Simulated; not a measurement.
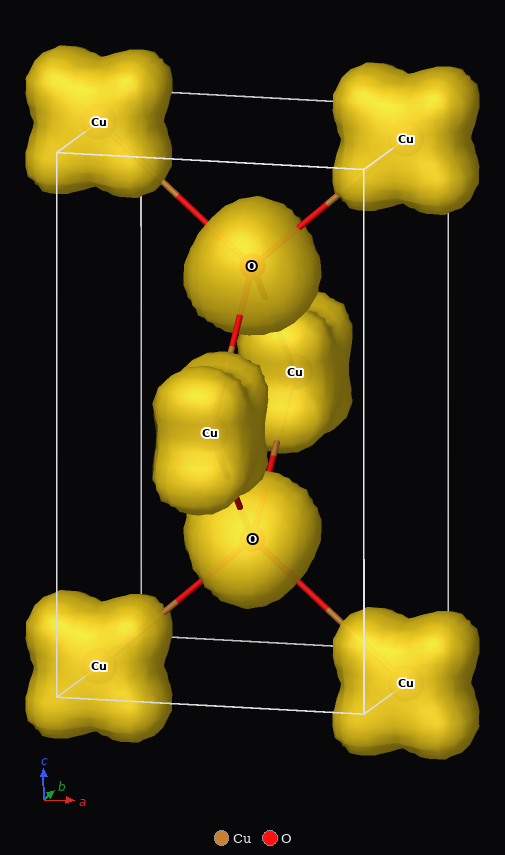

Figure 1: CuO. Isosurface of the magnetisation density (up minus down) at +0.1 e/Å³ (yellow), seen slightly off an axis. Sticks mark near contacts.

Space group Cccm (the run itself found C2/c); started from the CuO prototype; computed pressure about −5 GPa in this cell; spin-polarised.

All numbers below come from DFT r2SCAN, scalar-relativistic, plane waves, PAW.

Which atoms carry the moments, and with what signs?

Answer. The largest spin moments sit on Cu: +0.6 μB (×2); O: +0.3 μB (×2) in one cell of 4 atoms: parallel main moments (a ferromagnetic arrangement) in this solution. The cell of the calculation (4 atoms) carries 1.9 μB of net spin moment.

Run time: the r2SCAN single point behind this (4 atoms in its input) needed 22 s of wall time on 4 threads of AMD EPYC 9R45 (Zen 5), with a peak memory of 1.1 GiB. The host was shared, and the program was a development build.
